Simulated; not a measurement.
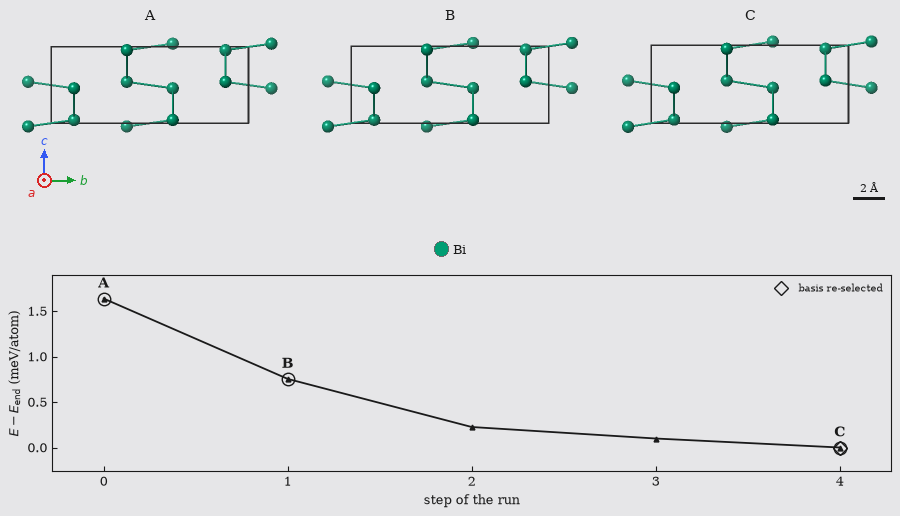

Frames of a relaxation of solid Bi (a generated structure, set up in Cmce), marked on the history of the run. Style: ball-and-stick. Shown: the conventional cell (2 times the calculation's cell), along the a axis. Lengths and directions refer to the drawn axes.

Case: P → Bi on all its sites, cell and atoms relaxed.

The calculation used DFT r2SCAN, scalar-relativistic, plane waves, PAW.

Input
```yaml
crystal:
  lattice:
    - [2.2828097842, -6.4216692698, 0.0]
    - [2.2828097842, 6.4216692698, 0.0]
    - [0.0, 0.0, 4.964231986]
  atoms:
    - { symbol: Bi, position: [0.1163786411, 0.8836213589, 0.9575096463] }
    - { symbol: Bi, position: [0.6163786411, 0.3836213589, 0.5424903537] }
    - { symbol: Bi, position: [0.8836213589, 0.1163786411, 0.0424903537] }
    - { symbol: Bi, position: [0.3836213589, 0.6163786411, 0.4575096463] }
basis:
  ecutwfc: 500
kpoints:
  mp_grid: { grid: [8, 8, 8] }
hamiltonian:
  xc: r2scan
scf:
  occupations: { method: gaussian, width: 0.01 }
output:
  forces: true
  stress: true
  eigenvalues: true
relax:
  adjacent_minimum: "off"
  f_tol: 0.01
  max_steps: 60
  cell: { stress_tol: 0.1 }
```

Command:
```bash
dft run input.yaml --threads 1 --pin off --max-ram 2560MiB --backend cpu --events-out ev --progress --plain --runs-dir out
```

Describe the path.

The largest moves relative to the cell, 0.020 Å, are those of Bi1, Bi2, Bi3 and Bi4. Bi1 goes roughly along −c. The drawn cell changes as follows: a 4.566 → 4.522 Å (−1.0 %), b unchanged at 12.843 Å, c 4.964 → 5.078 Å (+2.3 %); the volume changes by +1.3 %. Among the contacts that change: Bi1–Bi3 3.019 → 3.032 Å, Bi1–Bi2 3.075 → 3.064 Å. The space group stays Cmce (No. 64). Over 3 accepted moves (4 points after the start) the energy falls by 1.6 meV per atom. The largest force component goes from 0.05 to 0.0043 eV/Å. The pressure goes from 0.21 to 0.01 GPa. At 1 point the geometry stayed and the basis and grid were re-selected for the new cell (energy shift of 0.1 meV per atom at most each time). Cost: 5.4 min on 1 thread of Arm Neoverse V1, with other jobs on the host, peak memory 1.2 GiB. Energy changes below include the shifts from bases selected anew. From step 0 to 1: volume +0.7 %, energy −0.9 meV per atom. From step 1 to 4: volume +0.6 %, energy −0.8 meV per atom.
